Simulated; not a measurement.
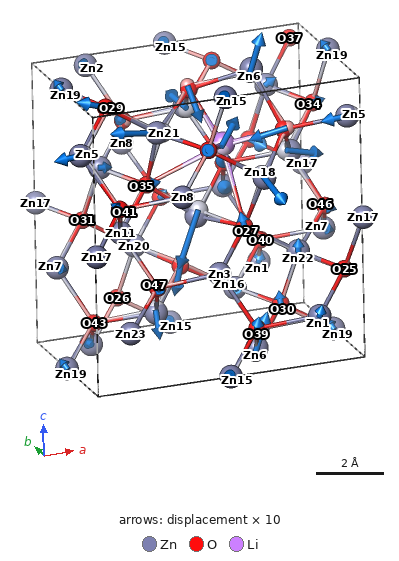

This is a relaxation of a defect cell of composition LiZn24O24. The starting structure is drawn faded, the final one solid; blue arrows show the displacements, 10 times their true length.

A ball-and-stick model of the cell of the calculation (origin shifted), seen slightly off an axis.

Case: Li interstitial, charge +0, atoms relaxed at the host's cell.

All numbers below come from DFT PBE, scalar-relativistic, plane waves, PAW. Settings: plane-wave cutoff 420 eV; k-point mesh 3 × 3 × 3; occupations gaussian; smearing width 0.01 eV; collinear spin; atoms relaxed in a fixed cell; force threshold 0.025 eV/Å; at most 45 steps.

Question: Describe the change and its energy.

Answer: The largest moves, 0.19 Å, are those of Zn atoms. Largest moves by element: Zn 0.19 Å, Li 0.13 Å, O 0.12 Å. The cell stays as it was. Some distances before and after: Li–Zn 2.189 → 2.447 Å, Li–O 2.099 → 1.927 Å, O–Zn 2.007 → 2.084 Å, O–Zn 1.999 → 1.932 Å. Among the angles between lasting bonds that change: O–Zn–O 110.3° → 97.7°, Zn–O–Zn 110.3° → 122.7°, Zn–O–Li 64.4° → 75.1°. Over 5 geometry steps the energy falls by 1.098 eV per cell of the calculation. The largest force component goes from 1.8 to 0.0079 eV/Å. The program noted that the starting moments weren't kept. Cost: 22 min on 4 threads of Arm Neoverse N1, on a shared host, peak memory 3.9 GiB.

Limits of the set-up: the periodic images lie only 8.4 Å apart, so the values are limited by the cell's size.
